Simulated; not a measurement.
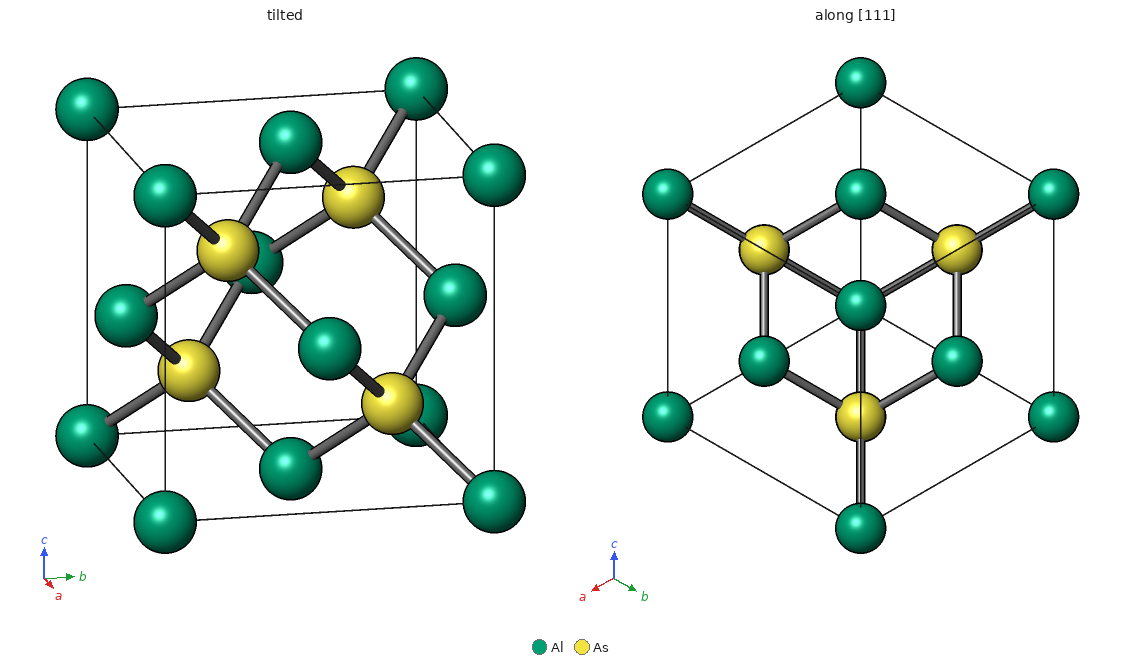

An orthographic ball-and-stick view of the structure, slightly off an axis and along [111]. The parallelepiped is the conventional unit cell.

- Formula: AlAs.
- Symmetry: F-43m (No. 216), face-centred cubic lattice.
- It belongs to the family called zinc blende (sphalerite type).
- The cell comprises 4 formula units: 4 Al, 4 As.
- The neighbours of Al are four As in a tetrahedral arrangement. Each As atom has four Al in a tetrahedral arrangement around it.
- The bonds build a three-dimensional framework.

Starting structure: a structure based on an entry of the Crystallography Open Database. Earlier steps of the study, as a rule a relaxation of our own, may have changed the cell and positions, so they can lie some per cent off the listed ones. A calculation with the program used it as input.

Run time: a run of the PBEsol single point behind this (2 atoms in its input) took 6.4 s of wall time on one thread of Arm Neoverse V1, with a peak memory of 0.29 GiB. The host was shared with other jobs. The program was a development build.
